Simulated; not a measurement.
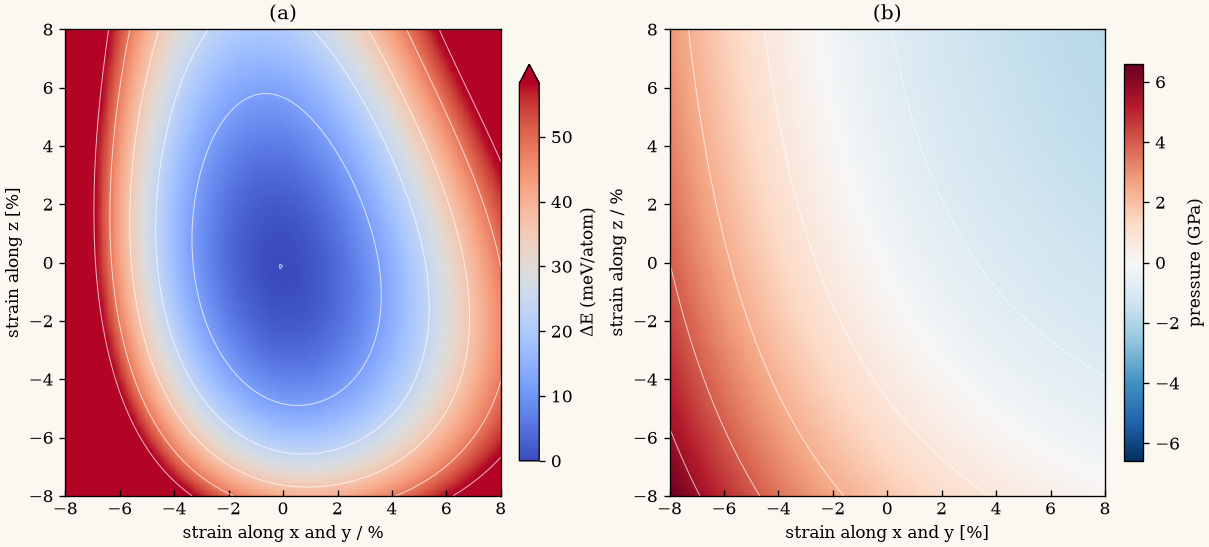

CsCl (Fm-3m, No. 225; 2 atoms in the cell). The cell is strained homogeneously, by one strain along x and y and another along z, with fractional coordinates fixed (x, y and z along the cube axes). First axis: strain along x and y. Second axis: strain along z. Grid: 5 × 5 points. Points are written as (first, second). All energies are given in meV/atom relative to the lowest grid point. The reference cell is the one listed in the database, not relaxed at this level. Method: DFT r2SCAN, scalar-relativistic, plane waves, PAW. Settings: cutoff 500 eV, k-mesh 6×6×6, gaussian smearing 0.05 eV, no spin polarisation.

Panel (a) is the energy; panel (b) is the computed pressure, in GPa.

The picture shows a smooth colour map with a few white contour lines, one colour for all values above the top of the scale. Between grid points the surface is interpolated.

How does the pressure vary over the map, and what is it at the lowest grid point?

Answer. It runs from −1.8 GPa at (8 %, 8 %) to 6.6 GPa at (−8 %, −8 %). At the lowest grid point, (0 %, 0 %), it is −0.1 GPa.
